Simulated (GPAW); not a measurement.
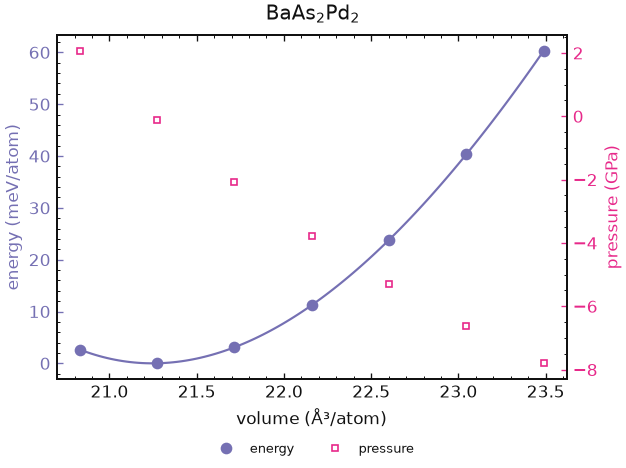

Caption: Energy and pressure against volume for BaAs₂Pd₂, space group P4/mmm (No. 123).

A third-order Birch–Murnaghan fit gives V0 = 21.25 Å³/atom, B0 = 100 GPa and B′ = 5.0. The energy is 2.66 meV/atom at volume 20.83 Å³/atom and 60.32 meV/atom at 23.49 Å³/atom; the lowest computed point is at volume 21.27 Å³/atom (0.01 meV/atom), in a single well. The pressure falls from 2.07 GPa at volume 20.83 Å³/atom to −7.80 GPa at 23.49 Å³/atom, and changes sign near 21.25 Å³/atom.

Method: PAW DFT in plane waves, on a grid or in atomic orbitals, no spin polarisation; energies at scaled volumes of the given cell, shape and fractions fixed, counted from the fit's minimum, third-order Birch-Murnaghan fit (GPAW 26.7.0). Level: LDA.

k mesh 4×4×3; occupations Fermi–Dirac; smearing width 0.05 eV; potentials PAW data sets made by gpaw setup for the functional; wave cutoff 600 eV; program settings basis pw.

Cell as given: a = 4.376 Å, b = 4.376 Å, c = 5.785 Å, α = 90.00°, β = 90.00°, γ = 90.00°; 5 atoms.

Keep in mind: coarse k mesh; shape and atomic fractions are frozen while scaling, which makes layered, chain and framework solids too stiff.

The LDA equation of state behind this (5 atoms in its input) took 4 min (wall time) on one thread of Arm Neoverse V2. The host was shared with other jobs, which can slow a run.
